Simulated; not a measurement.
## Run report: Ti₃Al, single-point calculation

The run: single-point calculation of Ti₃Al (8 atoms in the cell). Method and program: DFT PBE, scalar-relativistic, plane waves, PAW, no spin polarisation.

The structure derives from a Materials Project entry. Figures and captions count atoms from 1; the log counts them from 0 in places.

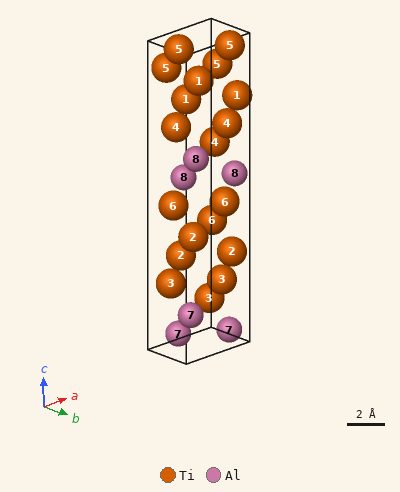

Figure 1. The input geometry (spheres-only view of the cell 2 times as large as that of the calculation, set on its symmetry axes, seen at an oblique angle; atoms are numbered from 1 in the order of the input).

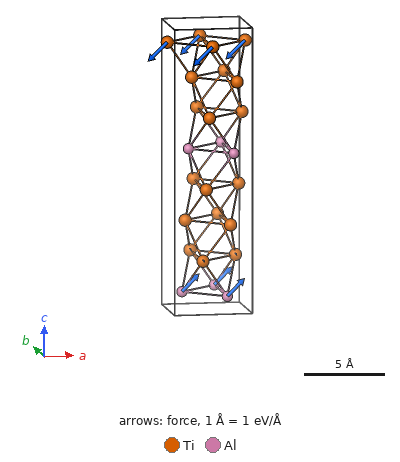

Figure 2. Forces on the atoms as blue arrows (ball-and-stick view of the cell 2 times as large as that of the calculation, set on its symmetry axes, seen slightly off an axis); the smallest are left out. The largest act on Ti5 (1.75 eV/Å); Al7 (1.61 eV/Å). Atoms are counted from 1 in the order of the input and aren't labelled in the picture. The geometry is not a stationary point of this energy.

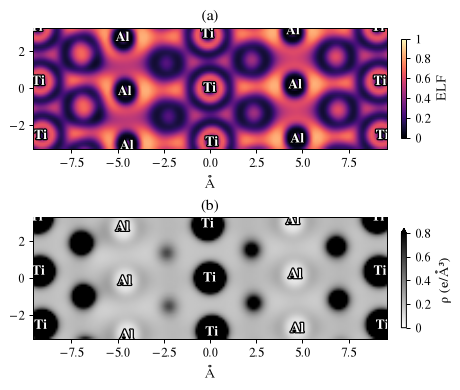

Figure 3. (a) ELF; (b) valence electron density on the (110) plane of the conventional cell. The plane passes through Ti and Al nuclei. Ti–Ti (2.93 Å): ρ is about 0.19 e/Å³ halfway; the ELF is about 0.25 at the midpoint (no shared electron pair). Away from the nuclei the density in this plane falls to 0.15 e/Å³ at its lowest.  The strong features right at Ti lie inside the PAW spheres (semicore, d or f shells) and say nothing about bonding. The plotted fields are those of the smooth pseudo-waves, so they aren't physical inside the PAW spheres.

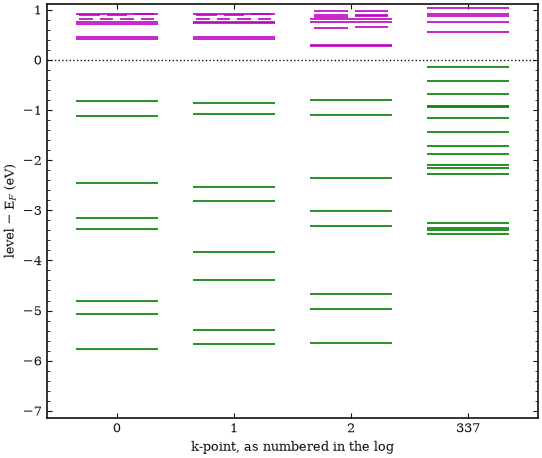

Figure 4. Kohn–Sham levels near the Fermi level (dotted) at the few k-points that the log prints; levels within 0.02 eV of each other stand side by side. The system is metallic on the full mesh.

The input that produced these results follows, with the program's output.

**Input**
```yaml
crystal:
  lattice:
    - [-2.9299584721, 0.0, 0.0]
    - [-1.4649792361, -2.5374184688, 0.0]
    - [-2.1974688541, -2.1145153907, 18.4642706876]
  atoms:
    - { symbol: Ti, position: [0.3958, -0.0105, 0.8126] }
    - { symbol: Ti, position: [0.5624666667, 0.4061666667, 0.3126] }
    - { symbol: Ti, position: [0.2707232991, 0.1768082478, 0.1878301026] }
    - { symbol: Ti, position: [0.1040566325, -0.2398584188, 0.6878301026] }
    - { symbol: Ti, position: [0.0208767009, -0.4478082478, 0.9373698974] }
    - { symbol: Ti, position: [0.1875433675, -0.0311415812, 0.4373698974] }
    - { symbol: Al, position: [0.6458, 0.6145, 0.0626] }
    - { symbol: Al, position: [0.4791333333, 0.1978333333, 0.5626] }
basis:
  ecutwfc: 520.0
kpoints:
  mp_grid: { grid: [15, 15, 3] }
hamiltonian:
  xc: pbe
scf:
  occupations: { method: gaussian, width: 0.15 }
output:
  forces: true
  stress: true
  eigenvalues: true
  write_density: true
  write_potential: true
  elf: true
  volumetric_format: npy
```

Run as:
```bash
dft run input.yaml --threads 4 --pin off --max-ram 8192MiB --backend cpu --events-out ev --progress --plain --runs-dir out
```

**Output**
```
Warning: crystal.symmetry: narrowed to the stabiliser of the k-point mesh — unitary ops 2 → 1; excluded 1 operation that carries a point of the 15×15×3 mesh (shift [0, 0, 0]) off the mesh (the run samples exactly the mesh kpoints.mp_grid names, as under crystal.symmetry.detect: false, and its converged state has the mesh's symmetry, not the crystal's; ε∞, the Born charges and the force constants of a linear response (`dielectric:` by the response, `phonons.method: dfpt`) are averaged over those of the crystal's operations that the state keeps within a tolerance, where `mesh_tensors`, `unaveraged_element` or `gamma_mean_max_change_ev_ang2` stands beside them; a row that `dielectric.field_direction` solves alone is averaged likewise, with nothing beside; a Γ-centred mesh of equal divisions is mapped onto itself by every operation and keeps the whole group, as does a half-shifted one under kpoints.further_shifts: images)
Engine: dft, aarch64-unknown-linux-gnu
Pseudopotentials: kind: paw
Pseudopotential: Ti, paw, valence charge 12, recommended cutoff 420 eV (normal), Ti.paw
Pseudopotential: Al, paw, valence charge 3, recommended cutoff 420 eV (normal), Al.paw
Functional definition: PBE
  parameter kappa = 0.804
  parameter beta = 0.06672455060314922
  exchange = pbe_x(kappa = kappa, mu = beta*pi^2/3)
  correlation = pbe_c(beta = beta)
Crystal: 8 atoms, lattice volume = 137.273 Å³
Basis set: ecut = 520 eV, 3757 PW (Γ), exchange–correlation on 48×48×288 points (8 copies of the dense FFT grid, shifted against one another)
Bands: 47, of which v1, the nominal top of the filled ones, is band 39 counted from 1 (38 counted from 0)
Symmetry: 1 space group operations
k-points: 338 of 675 (time reversal used)
Non-local potential: Ti, projectors of the file, l = 0: 3, l = 1: 2, l = 2: 3, l = 3: 1
Non-local potential: Al, projectors of the file, l = 0: 2, l = 1: 2, l = 2: 1
PAW form: soft (Blöchl's): semilocal exchange-correlation on the pseudo side does not see the compensation charge
PAW one-centre angular grid: Ti, 590 points (default); XC on 64 Gauss nodes
PAW one-centre angular grid: Al, 110 points (default); XC on 64 Gauss nodes
Initial density: superposition of atomic densities (neutral atoms: chi_scale 0, normalization atom), corrected by the library's trained network
Initial wavefunctions: pseudopotential atomic-orbital guess
Functional: x = pbe(κ = 0.804, μ = 0.2195149727645171), c = pbe(β = 0.06672455060314922)
SCF iter   1: F=—  HF=-16073.558193 eV  |F-HF|=—  |Δ(HF+E_count)|=         —  Δρ=7.17e-3  dr2=9.49e-1  ethr=1.77e-3  ⟨swp⟩=6.1  Hψ=63258  notcnv=0
preconditioner: auto → Kerker (q_TF=auto, 2.483 Å⁻¹)  [metal: Δε(μ)=0.002 eV  Ē_g=2.823 eV  σ=0.150 eV  W_gap=0.01  n_scr=20 (ndim 8)  ℏωp=17.4 eV  f_vac=0.000  D(μ)=7.91/eV (n_scr^D=90)]
SCF iter   2: F=—  HF=-16073.546356 eV  |F-HF|=—  |Δ(HF+E_count)|=   1.18e-2  Δρ=3.45e-3  dr2=2.24e-1  ethr=1.22e-3  ⟨swp⟩=1.0  Hψ=18590  notcnv=0  defer=1
SCF iter   3: F=—  HF=-16073.543034 eV  |F-HF|=—  |Δ(HF+E_count)|=   3.32e-3  Δρ=7.91e-4  dr2=1.37e-3  ethr=2.87e-4  ⟨swp⟩=1.0  Hψ=15713  notcnv=0  defer=1
SCF iter   4: F=—  HF=-16073.542950 eV  |F-HF|=—  |Δ(HF+E_count)|=   8.32e-5  Δρ=2.55e-4  dr2=2.11e-4  ethr=1.76e-6  ⟨swp⟩=2.1  Hψ=21270  notcnv=0  defer=1
SCF iter   5: F=—  HF=-16073.542923 eV  |F-HF|=—  |Δ(HF+E_count)|=   2.74e-5  Δρ=6.38e-5  dr2=1.89e-5  ethr=2.71e-7  ⟨swp⟩=2.6  Hψ=24746  notcnv=0  defer=1
SCF iter   6: F=—  HF=-16073.542826 eV  |F-HF|=—  |Δ(HF+E_count)|=   9.74e-5  Δρ=1.99e-5  dr2=7.94e-7  ethr=2.42e-8  ⟨swp⟩=2.0  Hψ=18762  notcnv=0  defer=1
SCF iter   7: F=-16073.542825 eV  HF=-16073.542826 eV  |F-HF|=4.14e-8  |Δ(HF+E_count)|=   8.15e-8  Δρ=5.13e-6  dr2=5.83e-8  ethr=1.28e-10  ⟨swp⟩=12.2  Hψ=99847  notcnv=0
SCF 1 converged in 7 iterations: F = -16073.542825 eV  dr2 = 5.83e-8
  Residual-converged pass: ⟨swp⟩=1.0  Hψ=17241  notcnv=0  max |occ|·‖R‖ = 7.1e-9 eV (tolerance 1.0e-8 eV)  dr2=5.83e-8  dr2_onsite=4.24e-9  max |Δocc| = 5.7e-11
  greatest PAW one-centre occupation: 0.999 electrons in one spin orbital (limit 2), on the Ti atom at site 1 (counted from 0), in its partial waves of l = 0
SCF converged after 7 iterations
Free energy (F): -16073.542825 eV
Harris-Foulkes:  -16073.542826 eV  (|F-HF|=4.14e-8)
Internal energy: -16073.453407 eV  (E = F + TS)
E sigma→0 (E₀):  -16073.498116 eV
Entropy (-TS):   -0.089418 eV (-11.177 meV/atom)
Fermi energy:    11.808509 eV
--- Per-component energies (eV) ---
  E_band       = -1002.762328
  E_kinetic    = 1679.484001
  E_local      = -7044.053775  (includes V_loc(G=0)·N_el)
  E_nonlocal   = 69.456303
  E_hartree    = 3057.342485
  E_xc         = -664.372134
  E_vxc        = -789.642328  (∫ρ·V_xc dr)
  E_paw        = -7220.398543  (= ΣΔE_a)
  E_vpaw       = -1032.685537  (= ΣTr[D̂ρ^β])
  E_aug_tail   = 0.000326  (compensation charges beyond the density's cutoff)
  E_ewald      = -5950.912070
  E_smearing   = -0.089418  (= −TS)
  E_closure    = -0.000000  (closes the sum)
  Σ components = -16073.542825   (vs F -16073.542825, Δ=0.00e0)
--- Forces (eV/Å), atoms counted from 1 ---
  atom   1  Ti     0.01216517    -0.00702023    -0.00475772
  atom   2  Ti     0.00241740    -0.00141415    -0.02829339
  atom   3  Ti     0.08976674    -0.05181209     0.08339670
  atom   4  Ti     0.00586399    -0.00336003     0.01414403
  atom   5  Ti    -1.07028969     0.61790130    -1.23500595
  atom   6  Ti     0.00155156    -0.00090149     0.00194173
  atom   7  Al     0.95910455    -0.55372930     1.16869975
  atom   8  Al    -0.00058391     0.00033845    -0.00012396
  max |Σ_I F_I| component: 4.19e-6 eV/Å
--- Stress (GPa, compression-positive) ---
       -0.217193      -0.188013       2.988065
       -0.188013      -0.434327      -1.725284
        2.988065      -1.725284       3.336411
  P = ⅓ Tr σ = 0.8950 GPa (8.950 kbar)
--- Band table (eV; the first three rows and the last of 338) ---
  k-point 0: bands = ["-44.8995", "-44.8889", "-44.8509", "-44.8195", "-44.7889", "-44.7691", "-21.4241", "-21.4122", "-21.1800", "-21.1473", "-20.8900", "-20.8798", "-20.8643", "-20.8598", "-20.8585", "-20.8557", "-20.8232", "-20.8200", "-20.7998", "-20.7955", "-20.7804", "-20.7784", "-20.7693", "-20.7552", "3.3023", "3.4242", "6.0387", "6.7409", "6.9982", "8.4279", "8.6634", "9.3457", "10.6939", "10.9906", "12.2192", "12.2686", "12.5315", "12.5582", "12.6255", "12.6268", "12.6269", "12.6295", "12.7043", "12.7068", "12.7168", "12.7282", "13.0180"]
  k-point 1: bands = ["-44.8995", "-44.8889", "-44.8509", "-44.8195", "-44.7889", "-44.7691", "-21.4241", "-21.4122", "-21.1800", "-21.1473", "-20.8900", "-20.8798", "-20.8643", "-20.8598", "-20.8585", "-20.8557", "-20.8232", "-20.8200", "-20.7998", "-20.7955", "-20.7804", "-20.7784", "-20.7693", "-20.7552", "3.3045", "3.4214", "6.1387", "6.4196", "7.4169", "7.9804", "9.0022", "9.2638", "10.7302", "10.9463", "12.2291", "12.2542", "12.5345", "12.5571", "12.6252", "12.6271", "12.6272", "12.6292", "12.7045", "12.7068", "12.7165", "12.7283", "13.0187"]
  k-point 2: bands = ["-44.8954", "-44.8848", "-44.8477", "-44.8164", "-44.7867", "-44.7667", "-21.4167", "-21.4048", "-21.1801", "-21.1479", "-20.9029", "-20.8897", "-20.8790", "-20.8754", "-20.8691", "-20.8625", "-20.8318", "-20.8267", "-20.8122", "-20.8010", "-20.7984", "-20.7865", "-20.7832", "-20.7609", "3.4032", "3.5246", "6.1646", "6.8312", "7.1348", "8.4980", "8.7916", "9.4465", "10.7105", "11.0064", "12.0871", "12.1081", "12.4518", "12.4620", "12.5526", "12.6208", "12.6685", "12.6847", "12.7049", "12.7067", "12.7722", "12.7903", "12.9812"]
  k-point 337: bands = ["-44.7958", "-44.7818", "-44.7709", "-44.7554", "-44.7482", "-44.7154", "-21.3887", "-21.3875", "-21.3731", "-21.3469", "-21.2748", "-21.2384", "-21.1336", "-21.1126", "-21.0312", "-21.0219", "-20.9922", "-20.9785", "-20.9699", "-20.9539", "-20.9250", "-20.9080", "-20.8742", "-20.8680", "8.3284", "8.4218", "8.4593", "8.5600", "9.5373", "9.6433", "9.7044", "9.9225", "10.0840", "10.3616", "10.6412", "10.8603", "10.8819", "11.1285", "11.3875", "11.6678", "12.3595", "12.5616", "12.6784", "12.7299", "12.8467", "12.9883", "13.3625"]
```

**Results in brief**

| quantity | value |
| --- | --- |
| outcome | converged |
| space group (tolerance 0.01 Å) | Cm (8) |
| electrons treated | 78 |
| free energy | −16073.5428 eV |
| Fermi energy | 11.809 eV |
| gap on the k-point mesh | none (metallic) |
| pressure | 0.89 GPa |
| largest force (length of the vector) | 1.747 eV/Å |
| hardware | 4 threads of Arm Neoverse V1, 24 GiB of memory available, shared host |
| wall time | 91 s (CPU time 6 min) |
| peak memory | 2 GiB |

**Remarks**

Warnings of the run: the k-point mesh lowers the symmetry that the run can use.
